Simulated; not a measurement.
# Energy of MgS along a strain of the cell

System: MgS (I4/mmm, 2 atoms in the cell).
Method: DFT PBEsol, scalar-relativistic, plane waves, PAW, no spin polarisation.

The 5 runs differ only in the geometry, by a strain of the cell at fixed fractional positions. Against run 3, the strain is εxx = η and εyy = η. The structure derives from an entry of the Crystallography Open Database.

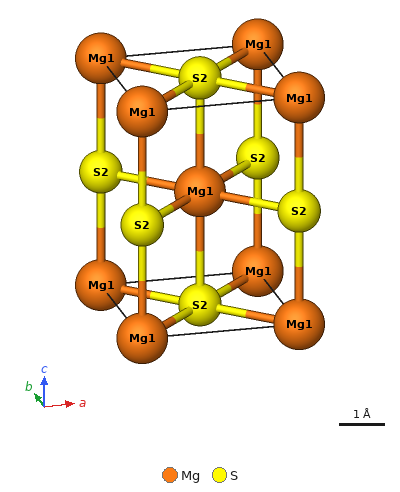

Figure 1. The structure of run 3 (ball-and-stick view of the cell 2 times as large as that of the calculation, set on its symmetry axes, seen slightly off an axis; atoms are numbered from 1 in the order of the input). An atom can appear more than once, as a periodic image.

## Input of run 3
```yaml
crystal:
  lattice:
    - [0.0, 2.60165, 2.7317325]
    - [2.60165, 0.0, 2.7317325]
    - [2.60165, 2.60165, 0.0]
  atoms:
    - { symbol: Mg, position: [0.0, 0.0, 0.0] }
    - { symbol: S, position: [0.5, 0.5, 0.5] }
basis:
  ecutwfc: 420
kpoints:
  mp_grid: { grid: [8, 8, 8] }
hamiltonian:
  xc: pbesol
scf:
  occupations: { method: gaussian, width: 0.05 }
output:
  forces: true
  stress: true
  eigenvalues: true
```

Command:
```bash
dft run input.yaml --threads 1 --pin off --max-ram 2560MiB --backend cpu --events-out ev --progress --plain --runs-dir out
```

Lattice vectors (Å) and fractional positions of run 3:
```
   0.000000    2.601650    2.731733
   2.601650    0.000000    2.731733
   2.601650    2.601650    0.000000
Mg  0.000000  0.000000  0.000000
S   0.500000  0.500000  0.500000
```

Run 2 differs from it as follows:
```diff
-    - [0.0, 2.60165, 2.7317325]
-    - [2.60165, 0.0, 2.7317325]
-    - [2.60165, 2.60165, 0.0]
+    - [0.0, 2.53660875, 2.7317325]
+    - [2.53660875, 0.0, 2.7317325]
+    - [2.53660875, 2.53660875, 0.0]
```

## Results, with one run withheld

| run | strain parameter η (%) | free energy per atom, from the lowest run given (meV) | pressure (GPa) | gap on the mesh (eV) |
| --- | --- | --- | --- | --- |
| 1 | −5.0000 | 30.28 | 5.29 | 2.50 |
| 2 | −2.5000 | ? | ? | ? |
| 3 | 0.0000 | 0.00 | −3.89 | 2.42 |
| 4 | 2.5000 | 27.24 | −6.82 | 2.40 |
| 5 | 5.0000 | 73.71 | −8.96 | 2.40 |

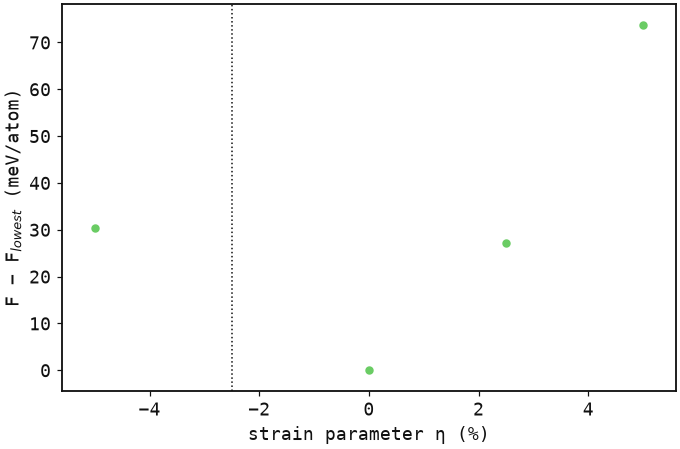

Figure 2. Free energy per atom of the runs given; the dotted line marks run 2.

What should run 2 give?

A quadratic polynomial in the coordinate, fitted to the 4 runs given, misses them by at most 1.97 meV per atom. With x = η − 0.6250, it reads F = 5.0456 + 6.9797 x + 2.0306 x² (meV per atom). At run 2 it gives 3.06 meV per atom, and the run itself gives −1.64. The fit has its minimum at η = −1.0936 %. The fit misses that run by 4.70 meV per atom. The gap on the mesh goes, without turning, from 2.50 eV in run 1 to 2.40 eV in run 5; run 2 has 2.45 eV. These are gaps of this functional on this mesh, which can miss the band edges; they aren't the measured gap.

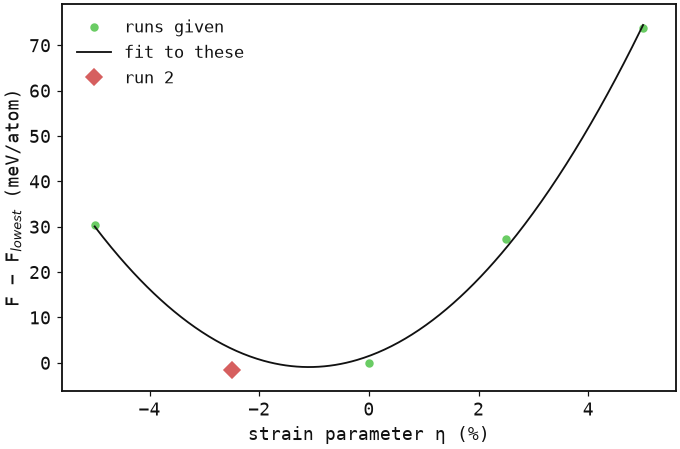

Figure 3. The fit and the withheld run.

## Output, shortened to warnings, some set-up lines, iterations and results (run 2)
```
Basis set: ecut = 420 eV, 713 PW (Γ), exchange–correlation on 50×50×48 points (8 copies of the dense FFT grid, shifted against one another)
Symmetry: 16 space group operations
k-points: 59 of 512
Initial density: superposition of atomic densities (neutral atoms: chi_scale 0, normalization atom), corrected by the library's trained network
[...]
SCF iter   1: F=—  HF=-2799.880192 eV  |F-HF|=—  |Δ(HF+E_count)|=         —  Δρ=3.95e-3  dr2=7.75e-3  ethr=1.77e-3  ⟨swp⟩=6.2  Hψ=4254  notcnv=0
SCF iter   2: F=—  HF=-2799.876979 eV  |F-HF|=—  |Δ(HF+E_count)|=   3.21e-3  Δρ=1.15e-3  dr2=3.11e-4  ethr=4.85e-5  ⟨swp⟩=2.2  Hψ=1576  notcnv=0
SCF iter   3: F=—  HF=-2799.876980 eV  |F-HF|=—  |Δ(HF+E_count)|=   9.90e-7  Δρ=3.87e-4  dr2=2.99e-5  ethr=1.94e-6  ⟨swp⟩=2.3  Hψ=1144  notcnv=0
SCF iter   4: F=—  HF=-2799.876993 eV  |F-HF|=—  |Δ(HF+E_count)|=   1.33e-5  Δρ=4.93e-5  dr2=5.07e-7  ethr=1.87e-7  ⟨swp⟩=1.0  Hψ=708  notcnv=0
SCF iter   5: F=-2799.876993 eV  HF=-2799.876993 eV  |F-HF|=1.56e-9  |Δ(HF+E_count)|=   3.05e-7  Δρ=4.16e-6  dr2=1.92e-9  ethr=3.17e-9  ⟨swp⟩=2.0  Hψ=1048  notcnv=0
SCF iter   6: F=-2799.876993 eV  HF=-2799.876993 eV  |F-HF|=2.73e-11  |Δ(HF+E_count)|=   1.67e-9  Δρ=3.71e-7  dr2=4.61e-11  ethr=1.20e-11  ⟨swp⟩=1.9  Hψ=2088  notcnv=0
SCF 1 converged in 6 iterations: F = -2799.876993 eV  dr2 = 4.61e-11
SCF converged after 6 iterations
Free energy (F): -2799.876993 eV
Harris-Foulkes:  -2799.876993 eV  (|F-HF|=2.73e-11)
Internal energy: -2799.876993 eV  (E = F + TS)
E sigma→0 (E₀):  -2799.876993 eV
Fermi energy:    7.741878 eV
--- Per-component energies (eV) ---
  E_band       = -330.535744
  E_kinetic    = 185.087240
  E_local      = -1668.385850  (includes V_loc(G=0)·N_el)
  E_nonlocal   = 124.279719
  E_hartree    = 593.688496
  E_xc         = -126.393207
  E_vxc        = -126.681729  (∫ρ·V_xc dr)
  E_paw        = -865.669160  (= ΣΔE_a)
  E_vpaw       = -32.212187  (= ΣTr[D̂ρ^β])
  E_aug_tail   = 0.000001  (compensation charges beyond the density's cutoff)
  E_ewald      = -1042.605044
  E_core_change = 0.120812  (= ΣΔE_core)
  E_smearing   = -0.000000  (= −TS)
  E_closure    = 0.000000  (closes the sum)
  Σ components = -2799.876993   (vs F -2799.876993, Δ=0.00e0)
--- Forces (eV/Å), atoms counted from 1 ---
  atom   1  Mg    -0.00000000     0.00000000     0.00000000
  atom   2  S      0.00000000     0.00000000     0.00000000
  max |Σ_I F_I| component: 2.96e-30 eV/Å
--- Stress (GPa, compression-positive) ---
        2.427561       0.000000       0.000000
        0.000000       2.427561       0.000000
        0.000000      -0.000000      -4.711882
  P = ⅓ Tr σ = 0.0477 GPa (0.477 kbar)
```

Timing: 5 timed runs behind this (PBEsol single point; inputs of 2 atoms) took 1.2 to 1.7 s of wall time each (median 1.6 s), on one thread of Arm Neoverse V1. The hosts were shared, and the program was a development build.
